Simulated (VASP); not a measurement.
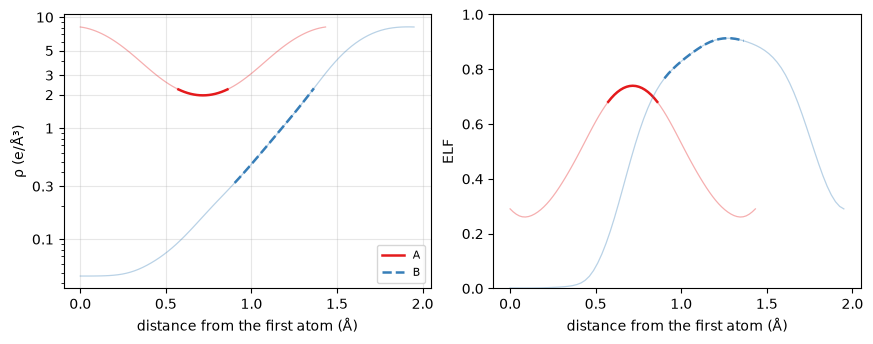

*MgO2. Valence pseudo-density and electron localisation function along straight lines between neighbouring atoms. Thin, pale parts lie inside the atomic spheres.*

Space group Pa-3; a cell that goes back to a database of computed crystals (as listed there, or changed since), not necessarily the ambient phase; not relaxed (largest force 0.3 eV/Å); computed pressure about 30 GPa in this cell.

Theory: Kohn-Sham DFT of a periodic cell, LDA, VASP PAW LDA potentials, recommended (VASP).

In a PAW calculation such maps are meaningful between the atoms, not at the nuclei.

```xyz
12
Lattice="4.5474 0.0000 0.0000 0.0000 4.5474 0.0000 0.0000 0.0000 4.5474" Properties=species:S:1:pos:R:3 pbc="T T T"
Mg    0.0000    2.2737    2.2737
Mg    2.2737    2.2737    0.0000
Mg    2.2737    0.0000    2.2737
Mg    0.0000    0.0000    0.0000
O     1.8601    0.4136    4.1338
O     0.4136    4.1338    1.8601
O     4.1338    1.8601    0.4136
O     2.6873    2.6873    2.6873
O     1.8601    1.8601    1.8601
O     0.4136    2.6873    4.1338
O     4.1338    0.4136    2.6873
O     2.6873    4.1338    0.4136
```

**Which curve belongs to which contact (Mg–O and O–O)? The first atom named is at distance zero.**

Curve A: O–O (1.43 Å): the density is about 2 e/Å³ at the midpoint; the ELF peaks at about 0.75 between the atoms. Curve B: Mg–O (1.95 Å): ρ is about 0.43 e/Å³ halfway; the ELF peaks at about 0.90 in the valence shell of O, 0.7 Å from its nucleus, and falls to about 0.60 next to Mg: a closed-shell, largely ionic contact.

Time and hardware: the LDA single point behind this (12 atoms in its input) took 21 s on one MPI rank of Intel Xeon 6975P-C (Granite Rapids). The command was `mpirun -np 1 vasp_std > vasp.out`. The host was shared with other jobs.
